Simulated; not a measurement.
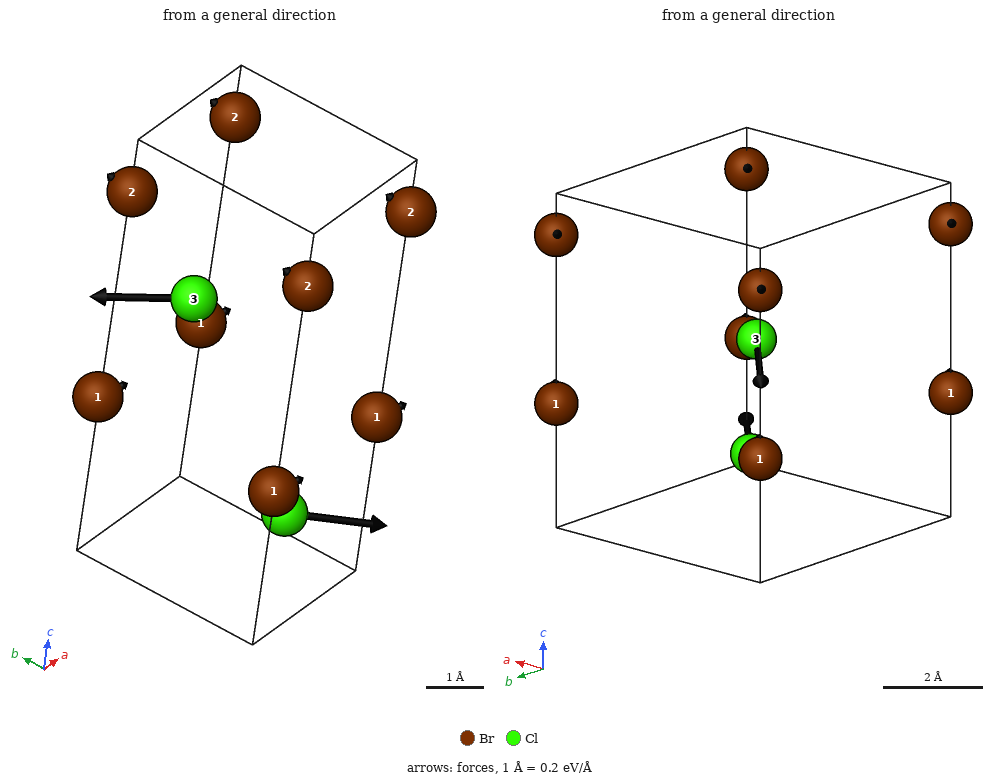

This spheres-only model is shown from two general directions. One simulation cell is framed, with atoms on its boundary repeated. The arrows are the computed forces on the atoms.

System: BrCl. Setup: DFT PBEsol, scalar-relativistic, plane waves, PAW; plane waves up to 420 eV, Brillouin-zone sampling on an 8×8×4 mesh, Gaussian smearing of 0.05 eV, no spin polarisation.

Question: Would an optimiser stop at this geometry?

Answer: No. The atoms still feel forces of up to about 0.3 eV/Å, far above a usual threshold of 0.01 to 0.03 eV/Å.

Question: On which atom is the force largest?

Answer: Cl3 and Cl4, about 0.3 eV/Å.

It goes back to a structure listed in the Materials Project. Earlier steps of the study may have refined or changed the cell and positions. It was run through an electronic-structure code as a DFT input.

Run time: the PBEsol single point behind this (4 atoms in its input) took 4.5 s of wall time on one thread (processor not recorded). The program was a development build.
